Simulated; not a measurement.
**Run report: PbSi₃₁, geometry relaxation (part 2 of 2)**

PbSi₃₁ (defect cell, 32 atoms in the cell); DFT PBE, scalar-relativistic, plane waves, PAW, no spin polarisation; cutoff 420 eV, 2×2×2 k-mesh, Gaussian smearing of 0.02 eV. The structure derives from a Materials Project entry. It belongs to a series of runs on one base structure; here: Pb_Si, charge +0, atoms relaxed at the host's cell.

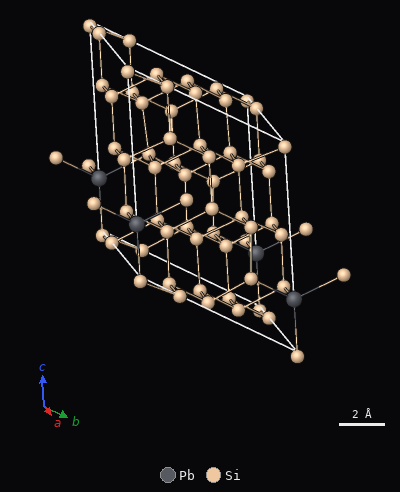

The geometry at step 3 of the log (ball-and-stick view of the cell of the calculation, seen slightly off an axis; bonded neighbours outside the cell are drawn too).

### What the program printed, continued
```
--- Forces (eV/Å), atoms counted from 1 ---
  atom   1  Pb    -0.00000000     0.00000000     0.00000000
  atom   2  Si     0.01979778     0.00935349    -0.00935349
  atom   3  Si    -0.00935349    -0.01979778    -0.00935349
  atom   4  Si    -0.00000000     0.00000000    -0.00000000
  atom   5  Si     0.00935349    -0.00935349     0.01979778
  atom   6  Si    -0.00000000     0.00000000     0.00000000
  atom   7  Si     0.01979778    -0.00935349     0.00935349
  atom   8  Si     0.00935349     0.01979778    -0.00935349
  atom   9  Si    -0.01979778    -0.00935349    -0.00935349
  atom  10  Si     0.00935349    -0.01979778     0.00935349
  atom  11  Si    -0.00935349    -0.00935349    -0.01979778
  atom  12  Si    -0.00000000    -0.00000000    -0.00000000
  atom  13  Si     0.00935349     0.00935349    -0.01979778
  atom  14  Si    -0.01979778     0.00935349     0.00935349
  atom  15  Si    -0.00935349     0.01979778     0.00935349
  atom  16  Si    -0.00935349     0.00935349     0.01979778
  atom  17  Si     0.02197003    -0.00907648    -0.00907648
  atom  18  Si     0.00907648     0.02197003     0.00907648
  atom  19  Si    -0.00907648    -0.02197003     0.00907648
  atom  20  Si    -0.00241790     0.00241790     0.00241790
  atom  21  Si    -0.00907648     0.02197003    -0.00907648
  atom  22  Si     0.00907648    -0.00907648    -0.02197003
  atom  23  Si     0.00907648     0.00907648     0.02197003
  atom  24  Si    -0.00907648    -0.00907648     0.02197003
  atom  25  Si    -0.00241790    -0.00241790    -0.00241790
  atom  26  Si     0.00241790     0.00241790    -0.00241790
  atom  27  Si    -0.00907648     0.00907648    -0.02197003
  atom  28  Si     0.00907648    -0.02197003    -0.00907648
  atom  29  Si     0.00241790    -0.00241790     0.00241790
  atom  30  Si     0.02197003     0.00907648     0.00907648
  atom  31  Si    -0.02197003    -0.00907648     0.00907648
  atom  32  Si    -0.02197003     0.00907648    -0.00907648
  max |Σ_I F_I| component: 1.73e-17 eV/Å
--- Band table (eV) ---
  k-point 0: bands = ["-10.0958", "-10.0958", "-10.0958", "-9.9855", "-9.9855", "-4.7755", "-4.7755", "-4.7755", "-4.7753", "-2.9707", "-2.9026", "-2.9026", "-2.9026", "-2.8965", "-2.8965", "-2.8965", "-2.8813", "-2.8813", "-2.7903", "-2.7903", "-2.7903", "-0.2819", "-0.0622", "-0.0622", "-0.0571", "-0.0571", "-0.0571", "-0.0456", "-0.0456", "-0.0456", "0.1528", "0.1528", "0.1528", "2.3342", "2.4445", "2.4445", "2.4445", "2.7514", "2.7514", "2.7514", "2.8270", "2.8600", "2.8600", "2.8600", "2.8957", "2.8957", "3.0158", "3.0158", "3.0158", "4.0705", "4.0705", "4.0705", "4.0817", "4.0872", "4.0872", "4.1991", "4.1991", "4.1991", "4.4435", "4.4435", "4.4435", "5.5077", "5.5077", "5.5273", "5.5273", "5.5273", "5.9248", "5.9248", "5.9248", "7.6930", "7.7639", "7.7639", "7.7639", "7.7740", "7.7740", "7.7740", "7.9584", "7.9584", "7.9584", "8.1295", "8.1295", "8.3307", "8.3827", "8.3827", "8.3827", "9.7580", "9.7580", "9.7580", "9.8986", "9.8986", "9.9644", "9.9644", "9.9644", "10.4903", "10.7858", "10.7858", "10.7858", "10.8064", "10.8064", "10.8064", "10.8473"]
  k-point 1: bands = ["-10.0958", "-10.0958", "-10.0958", "-9.9855", "-9.9855", "-5.2978", "-4.2651", "-4.2489", "-4.2448", "-4.2448", "-3.4684", "-3.4115", "-3.3916", "-3.3916", "-3.1919", "-2.5067", "-2.4752", "-2.4713", "-2.4713", "-1.4635", "-1.3943", "-1.3405", "-1.3405", "-0.2726", "-0.2408", "-0.2192", "-0.2192", "-0.1025", "0.0475", "0.0704", "0.0704", "0.6190", "2.0209", "2.0234", "2.0234", "2.0438", "2.1141", "2.2433", "2.2433", "2.2593", "2.9677", "2.9838", "2.9838", "3.0064", "3.5908", "3.6504", "3.6504", "3.6685", "3.7294", "3.7321", "3.7321", "3.7850", "3.8277", "3.8277", "3.9256", "4.0618", "4.0618", "4.1423", "4.8991", "4.8991", "4.9054", "4.9069", "4.9624", "5.1258", "5.2471", "5.2471", "5.2739", "5.7272", "5.7272", "6.9882", "7.8372", "8.2203", "8.3236", "8.3236", "8.3396", "8.3670", "8.5591", "8.5591", "8.7019", "8.7191", "8.7344", "8.8975", "8.8975", "8.9339", "9.1931", "9.2176", "9.2176", "9.3034", "9.8425", "9.9312", "9.9312", "10.0088", "10.0088", "10.0190", "10.0864", "10.1151", "10.1151", "10.1296", "10.1559", "10.2658", "10.3953"]
--- Relaxed structure (4 steps of the walk, 4 accepted, 0 SCFs on fresh bases) ---
  F+E_penalty+E_count = -31614.95870235 eV   max|allowed force component| = 2.197e-2 eV/Å
  atoms:
    - { symbol: Pb, position: [0.0, 0.0, 0.25] }
    - { symbol: Si, position: [0.7466734684190591, 0.25305842626161346, 0.25] }
    - { symbol: Si, position: [0.7466734684190591, 0.0, 0.5030584262616135] }
    - { symbol: Si, position: [0.49999999999999994, 0.49999999999999994, 0.25] }
    - { symbol: Si, position: [0.5063849578425542, 0.25332653158094076, 0.5033265315809408] }
    - { symbol: Si, position: [0.5, 0.0, 0.75] }
    - { symbol: Si, position: [0.25305842626161346, 0.7466734684190591, 0.25] }
    - { symbol: Si, position: [0.25332653158094076, 0.5063849578425542, 0.5033265315809408] }
    - { symbol: Si, position: [0.2533265315809408, 0.2533265315809408, 0.7563849578425542] }
    - { symbol: Si, position: [0.2530584262616135, 0.0, -0.003326531580940831] }
    - { symbol: Si, position: [0.0, 0.7466734684190591, 0.5030584262616135] }
    - { symbol: Si, position: [0.0, 0.5, 0.75] }
    - { symbol: Si, position: [0.0, 0.2530584262616135, -0.003326531580940831] }
    - { symbol: Si, position: [0.7469415737383864, 0.7469415737383864, 0.7436150421574457] }
    - { symbol: Si, position: [0.7469415737383864, 0.4936150421574457, -0.003058426261613484] }
    - { symbol: Si, position: [0.4936150421574457, 0.7469415737383864, -0.003058426261613484] }
    - { symbol: Si, position: [0.7483032805381401, 0.7483032805381401, 0.4965602542377958] }
    - { symbol: Si, position: [0.49825697369965566, 4.336808689942018e-19, 0.5016967194618598] }
    - { symbol: Si, position: [0.5017430263003443, 0.7534397457622041, 0.7517430263003442] }
    - { symbol: Si, position: [0.27322421591360735, 0.27322421591360735, 0.5232242159136073] }
    - { symbol: Si, position: [0.2516967194618599, 0.0, 0.7482569736996556] }
    - { symbol: Si, position: [0.24656025423779587, 0.74830328053814, -0.0016967194618598969] }
    - { symbol: Si, position: [-6.505213034913027e-19, 0.49825697369965566, 0.5016967194618598] }
    - { symbol: Si, position: [0.0, 0.2516967194618599, 0.7482569736996556] }
    - { symbol: Si, position: [3.469446951953614e-18, -1.734723475976807e-18, -0.02322421591360732] }
    - { symbol: Si, position: [0.0, 0.7267757840863925, 0.24999999999999997] }
    - { symbol: Si, position: [0.7534397457622041, 0.5017430263003443, 0.7517430263003442] }
    - { symbol: Si, position: [0.74830328053814, 0.24656025423779587, -0.0016967194618598969] }
    - { symbol: Si, position: [0.7267757840863925, 0.0, 0.24999999999999997] }
    - { symbol: Si, position: [0.5017430263003443, 0.5017430263003443, 0.0034397457622041697] }
    - { symbol: Si, position: [0.49825697369965566, 0.25169671946185984, 0.25] }
    - { symbol: Si, position: [0.25169671946185984, 0.49825697369965566, 0.25] }
```

### Trajectory as extended XYZ (Å, eV, eV/Å), 4 frames, from step=1 to step=4
```
32
Lattice="-5.4701 5.4701 -5.4701 -5.4701 -5.4701 5.4701 5.4701 5.4701 5.4701" Properties=species:S:1:pos:R:3:forces:R:3 step=1 energy=-31613.67817
Pb    1.3675    1.3675    1.3675    0.0000   0.0000   0.0000
Si   -4.1026    4.1026   -1.3675    0.0662  -0.0245   0.0245
Si   -1.3675    6.8376   -1.3675    0.0245  -0.0662   0.0245
Si   -4.1026    1.3675    1.3675    0.0000   0.0000   0.0000
Si   -1.3675    4.1026    1.3675   -0.0245   0.0245   0.0662
Si    1.3675    6.8376    1.3675    0.0000   0.0000   0.0000
Si   -4.1026   -1.3675    4.1026    0.0662   0.0245  -0.0245
Si   -1.3675    1.3675    4.1026   -0.0245   0.0662   0.0245
Si    1.3675    4.1026    4.1026   -0.0662   0.0245   0.0245
Si   -1.3675    1.3675   -1.3675   -0.0245  -0.0662  -0.0245
Si   -1.3675   -1.3675    6.8376    0.0245   0.0245  -0.0662
Si    1.3675    1.3675    6.8376    0.0000   0.0000   0.0000
Si   -1.3675   -1.3675    1.3675   -0.0245  -0.0245  -0.0662
Si   -4.1026    4.1026    4.1026   -0.0662  -0.0245  -0.0245
Si   -6.8376    1.3675   -1.3675    0.0245   0.0662  -0.0245
Si   -6.8376   -1.3675    1.3675    0.0245  -0.0245   0.0662
Si   -5.4701    2.7350    2.7350    0.0257  -0.0112  -0.0112
Si    0.0000    5.4701    0.0000    0.0112   0.0257   0.0112
Si   -2.7350    2.7350    5.4701   -0.0112  -0.0257   0.0112
Si    0.0000    2.7350    2.7350   -1.8684   1.8684   1.8684
Si    2.7350    5.4701    2.7350   -0.0112   0.0257  -0.0112
Si   -5.4701   -2.7350    2.7350    0.0112  -0.0112  -0.0257
Si    0.0000    0.0000    5.4701    0.0112   0.0112   0.0257
Si    2.7350    2.7350    5.4701   -0.0112  -0.0112   0.0257
Si    0.0000    0.0000    0.0000   -1.8684  -1.8684  -1.8684
Si   -2.7350   -2.7350    5.4701    1.8684   1.8684  -1.8684
Si   -2.7350    5.4701    2.7350   -0.0112   0.0112  -0.0257
Si   -5.4701    2.7350   -2.7350    0.0112  -0.0257  -0.0112
Si   -2.7350    5.4701   -2.7350    1.8684  -1.8684   1.8684
Si   -5.4701    0.0000    0.0000    0.0257   0.0112   0.0112
Si   -2.7350    2.7350    0.0000   -0.0257  -0.0112   0.0112
Si   -2.7350    0.0000    2.7350   -0.0257   0.0112  -0.0112
32
Lattice="-5.4701 5.4701 -5.4701 -5.4701 -5.4701 5.4701 5.4701 5.4701 5.4701" Properties=species:S:1:pos:R:3:forces:R:3 step=2 energy=-31614.93176
Pb    1.3675    1.3675    1.3675    0.0000   0.0000   0.0000
Si   -4.1058    4.0730   -1.3379    0.0670   0.0069  -0.0069
Si   -1.3379    6.8409   -1.3379   -0.0069  -0.0670  -0.0069
Si   -4.1026    1.3675    1.3675    0.0000   0.0000   0.0000
Si   -1.3971    4.1322    1.3643    0.0069  -0.0069   0.0670
Si    1.3675    6.8376    1.3675    0.0000   0.0000   0.0000
Si   -4.1058   -1.3379    4.0730    0.0670  -0.0069   0.0069
Si   -1.3971    1.3643    4.1322    0.0069   0.0670  -0.0069
Si    1.3708    4.1322    4.1322   -0.0670  -0.0069  -0.0069
Si   -1.3971    1.3708   -1.3971    0.0069  -0.0670   0.0069
Si   -1.3379   -1.3379    6.8409   -0.0069  -0.0069  -0.0670
Si    1.3675    1.3675    6.8376    0.0000   0.0000   0.0000
Si   -1.3971   -1.3971    1.3708    0.0069   0.0069  -0.0670
Si   -4.0993    4.0730    4.0730   -0.0670   0.0069   0.0069
Si   -6.8080    1.3643   -1.3971   -0.0069   0.0670   0.0069
Si   -6.8080   -1.3971    1.3643   -0.0069   0.0069   0.0670
Si   -5.4737    2.7253    2.7253    0.1227  -0.0978  -0.0978
Si    0.0098    5.4665    0.0098    0.0978   0.1227   0.0978
Si   -2.7448    2.7387    5.4799   -0.0978  -0.1227   0.0978
Si   -0.1131    2.8481    2.8481   -0.1296   0.1296   0.1296
Si    2.7253    5.4665    2.7253   -0.0978   0.1227  -0.0978
Si   -5.4603   -2.7448    2.7387    0.0978  -0.0978  -0.1227
Si    0.0098    0.0098    5.4665    0.0978   0.0978   0.1227
Si    2.7253    2.7253    5.4665   -0.0978  -0.0978   0.1227
Si   -0.1131   -0.1131   -0.1131   -0.1296  -0.1296  -0.1296
Si   -2.6220   -2.6220    5.3570    0.1296   0.1296  -0.1296
Si   -2.7448    5.4799    2.7387   -0.0978   0.0978  -0.1227
Si   -5.4603    2.7387   -2.7448    0.0978  -0.1227  -0.0978
Si   -2.6220    5.3570   -2.6220    0.1296  -0.1296   0.1296
Si   -5.4737    0.0098    0.0098    0.1227   0.0978   0.0978
Si   -2.7314    2.7253    0.0098   -0.1227  -0.0978   0.0978
Si   -2.7314    0.0098    2.7253   -0.1227   0.0978  -0.0978
32
Lattice="-5.4701 5.4701 -5.4701 -5.4701 -5.4701 5.4701 5.4701 5.4701 5.4701" Properties=species:S:1:pos:R:3:forces:R:3 step=3 energy=-31614.95870
Pb    1.3675    1.3675    1.3675    0.0000   0.0000   0.0000
Si   -4.1011    4.0676   -1.3326    0.0198   0.0094  -0.0094
Si   -1.3326    6.8362   -1.3326   -0.0094  -0.0198  -0.0094
Si   -4.1026    1.3675    1.3675    0.0000   0.0000   0.0000
Si   -1.4024    4.1375    1.3690    0.0094  -0.0094   0.0198
Si    1.3675    6.8376    1.3675    0.0000   0.0000   0.0000
Si   -4.1011   -1.3326    4.0676    0.0198  -0.0094   0.0094
Si   -1.4024    1.3690    4.1375    0.0094   0.0198  -0.0094
Si    1.3661    4.1375    4.1375   -0.0198  -0.0094  -0.0094
Si   -1.4024    1.3661   -1.4024    0.0094  -0.0198   0.0094
Si   -1.3326   -1.3326    6.8362   -0.0094  -0.0094  -0.0198
Si    1.3675    1.3675    6.8376    0.0000   0.0000   0.0000
Si   -1.4024   -1.4024    1.3661    0.0094   0.0094  -0.0198
Si   -4.1040    4.0676    4.0676   -0.0198   0.0094   0.0094
Si   -6.8027    1.3690   -1.4024   -0.0094   0.0198   0.0094
Si   -6.8027   -1.4024    1.3690   -0.0094   0.0094   0.0198
Si   -5.4703    2.7162    2.7162    0.0220  -0.0091  -0.0091
Si    0.0188    5.4698    0.0188    0.0091   0.0220   0.0091
Si   -2.7539    2.7353    5.4889   -0.0091  -0.0220   0.0091
Si   -0.1270    2.8621    2.8621   -0.0024   0.0024   0.0024
Si    2.7162    5.4698    2.7162   -0.0091   0.0220  -0.0091
Si   -5.4513   -2.7539    2.7353    0.0091  -0.0091  -0.0220
Si    0.0188    0.0188    5.4698    0.0091   0.0091   0.0220
Si    2.7162    2.7162    5.4698   -0.0091  -0.0091   0.0220
Si   -0.1270   -0.1270   -0.1270   -0.0024  -0.0024  -0.0024
Si   -2.6080   -2.6080    5.3431    0.0024   0.0024  -0.0024
Si   -2.7539    5.4889    2.7353   -0.0091   0.0091  -0.0220
Si   -5.4513    2.7353   -2.7539    0.0091  -0.0220  -0.0091
Si   -2.6080    5.3431   -2.6080    0.0024  -0.0024   0.0024
Si   -5.4703    0.0188    0.0188    0.0220   0.0091   0.0091
Si   -2.7348    2.7162    0.0188   -0.0220  -0.0091   0.0091
Si   -2.7348    0.0188    2.7162   -0.0220   0.0091  -0.0091
32
Lattice="-5.4701 5.4701 -5.4701 -5.4701 -5.4701 5.4701 5.4701 5.4701 5.4701" Properties=species:S:1:pos:R:3:forces:R:3 step=4 energy=-31614.95870
Pb    1.3675    1.3675    1.3675    0.0000   0.0000   0.0000
Si   -4.1011    4.0676   -1.3326    0.0198   0.0094  -0.0094
Si   -1.3326    6.8362   -1.3326   -0.0094  -0.0198  -0.0094
Si   -4.1026    1.3675    1.3675    0.0000   0.0000   0.0000
Si   -1.4024    4.1375    1.3690    0.0094  -0.0094   0.0198
Si    1.3675    6.8376    1.3675    0.0000   0.0000   0.0000
Si   -4.1011   -1.3326    4.0676    0.0198  -0.0094   0.0094
Si   -1.4024    1.3690    4.1375    0.0094   0.0198  -0.0094
Si    1.3661    4.1375    4.1375   -0.0198  -0.0094  -0.0094
Si   -1.4024    1.3661   -1.4024    0.0094  -0.0198   0.0094
Si   -1.3326   -1.3326    6.8362   -0.0094  -0.0094  -0.0198
Si    1.3675    1.3675    6.8376    0.0000   0.0000   0.0000
Si   -1.4024   -1.4024    1.3661    0.0094   0.0094  -0.0198
Si   -4.1040    4.0676    4.0676   -0.0198   0.0094   0.0094
Si   -6.8027    1.3690   -1.4024   -0.0094   0.0198   0.0094
Si   -6.8027   -1.4024    1.3690   -0.0094   0.0094   0.0198
Si   -5.4703    2.7162    2.7162    0.0220  -0.0091  -0.0091
Si    0.0188    5.4698    0.0188    0.0091   0.0220   0.0091
Si   -2.7539    2.7353    5.4889   -0.0091  -0.0220   0.0091
Si   -0.1270    2.8621    2.8621   -0.0024   0.0024   0.0024
Si    2.7162    5.4698    2.7162   -0.0091   0.0220  -0.0091
Si   -5.4513   -2.7539    2.7353    0.0091  -0.0091  -0.0220
Si    0.0188    0.0188    5.4698    0.0091   0.0091   0.0220
Si    2.7162    2.7162    5.4698   -0.0091  -0.0091   0.0220
Si   -0.1270   -0.1270   -0.1270   -0.0024  -0.0024  -0.0024
Si   -2.6080   -2.6080    5.3431    0.0024   0.0024  -0.0024
Si   -2.7539    5.4889    2.7353   -0.0091   0.0091  -0.0220
Si   -5.4513    2.7353   -2.7539    0.0091  -0.0220  -0.0091
Si   -2.6080    5.3431   -2.6080    0.0024  -0.0024   0.0024
Si   -5.4703    0.0188    0.0188    0.0220   0.0091   0.0091
Si   -2.7348    2.7162    0.0188   -0.0220  -0.0091   0.0091
Si   -2.7348    0.0188    2.7162   -0.0220   0.0091  -0.0091
```

### Key numbers

```json
{"quantity": "outcome", "value": "converged"}
{"quantity": "electrons treated", "value": "138"}
{"quantity": "free energy", "value": "−31614.9587 eV"}
{"quantity": "Fermi energy", "value": "6.457 eV"}
{"quantity": "gap on the k-point mesh", "value": "1.06 eV"}
{"quantity": "final volume", "value": "654.70 Å³"}
{"quantity": "largest force (length of the vector) at the end", "value": "0.025 eV/Å"}
{"quantity": "hardware", "value": "8 threads of Intel Xeon (Granite Rapids), 32 GiB of memory available, shared host"}
{"quantity": "wall time", "value": "6.5 s (CPU time 44 s)"}
{"quantity": "peak memory", "value": "1.1 GiB"}
```

### Remarks

Spin–orbit coupling is left out, which matters for Pb.
